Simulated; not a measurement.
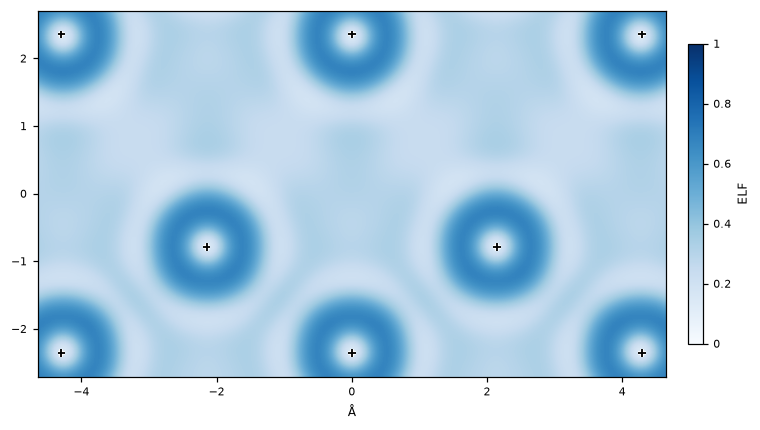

The electron localisation function on a plane through atoms (crosses mark nuclei in the plane).

Computed with an electronic-structure code, DFT PBE, scalar-relativistic, plane waves, PAW.

Candidates:
A. Ru, a = 2.72 Å, b = 2.72 Å, c = 4.30 Å, α = 90.00°, β = 90.00°, γ = 120.00°. Space group P6₃/mmc; a cell that goes back to a database of computed crystals (as listed there, or changed since), not necessarily the ambient phase; computed without spin polarisation.
B. PtSe2, a = 3.83 Å, b = 3.83 Å, c = 6.07 Å, α = 90.00°, β = 90.00°, γ = 120.00°. Space group P-3m1; a structure from a database of computed crystals, not necessarily the ambient phase; changed on purpose from its base cell (biaxial strain in the a-b plane, c and atoms relaxed: +2.0 %).

Which system is this?

Candidate A: Ru on the (110) plane of the conventional cell, which holds Ru. Ru–Ru (2.66 Å): the ELF is about 0.35 at the midpoint.

Timing: of two timed runs behind this (PBE cell relaxation; inputs of 2 to 3 atoms), the shorter took 8.6 s of wall time and the longer 2.2 min, on 1 to 4 threads of Arm Neoverse V1 or Intel Xeon Platinum 8259CL (Skylake/Cascade Lake). The hosts were shared, and the program was a development build.
